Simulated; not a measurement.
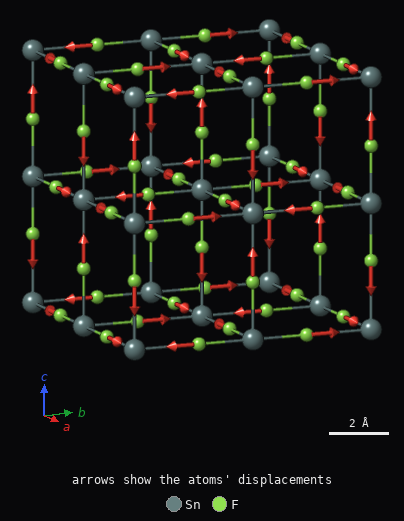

One vibrational mode of solid SnF$_{3}$ at the zone centre. Displacements are drawn as red arrows; their common scale and sign are arbitrary. A ball-and-stick model of the conventional cell (4 times the calculation's cell), seen slightly off an axis. Lengths and directions refer to the drawn axes.

Computed with DFT PBE, scalar-relativistic, plane waves, PAW. Set-up: plane-wave cutoff 420 eV; k-point mesh 6 × 6 × 6; occupations fixed; no spin polarisation.

Frequencies are those without the non-analytic (LO–TO) term.

> What mode is this, and where does it lie in the spectrum?

This is the A₁g mode at 522 cm⁻¹, the highest optical level (1 lower level is imaginary, so the structure is unstable), Raman-active by symmetry. The Sn (4a) and Sn (4b) atoms stay at rest; atoms of one kind move against one another, with no net shift of their sublattice; of the bonds it mainly stretches F–Sn, some lengthening while others shorten.

The PBE phonon run behind this needed 5.7 min (wall time) on one thread of AMD EPYC 7R43 (Zen 3), with a peak memory of 2 GiB. Launch command: `dft run input.yaml --threads 1 --pin off --max-ram 2560MiB --backend cpu --events-out ev --progress --plain --runs-dir out`. The host was shared, and the program was a development build.
